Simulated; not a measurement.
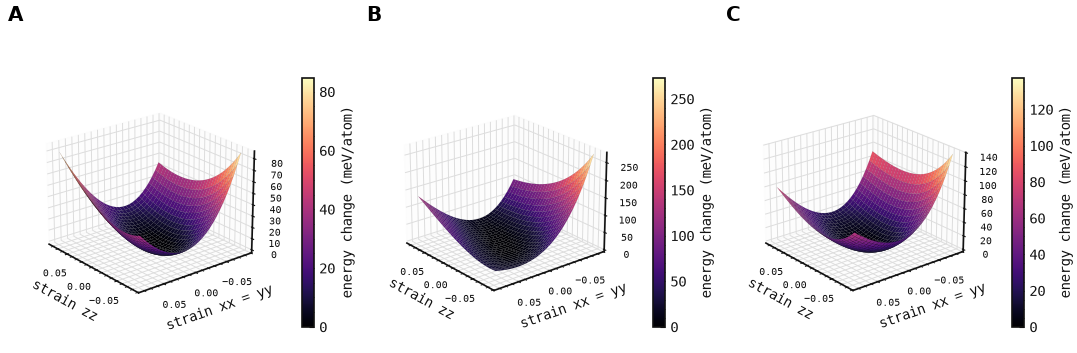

Each panel shows the map of the energy change over strain zz and strain xx = yy for one of these solids: AgCl, Fm-3m (No. 225), 21.3 Å³/atom; KCl, Fm-3m (No. 225), 31.4 Å³/atom; KMgH₃, Pm-3m (No. 221), 13.0 Å³/atom.

Method: biaxial strain in the xy plane and strain along z of a crystal, fractional coordinates fixed, by plane-wave density functional theory with PAW datasets, free energies less that of the undisturbed cell, pressure positive in compression. Level: r2SCAN, no spin polarisation.

**Which panel belongs to which solid?**

A is KMgH₃ (energy change from 0.00 meV/atom to 84.71 meV/atom); B is AgCl (energy change from 0 meV/atom to 273 meV/atom); C is KCl (energy change from 0 meV/atom to 137 meV/atom).

For AgCl, limits of the calculation: reference crystal is not relaxed.

For KCl, limits of the calculation: reference crystal is not relaxed.

For KMgH₃, limits of the calculation: reference crystal is not relaxed.

Timing: 74 of the runs behind this (r2SCAN single point; inputs of 2 to 5 atoms) took 2.4 to 9 s of wall time each (median 6.1 s), on one thread of Arm Neoverse V1. The hosts were shared with other jobs. The program was a development build.
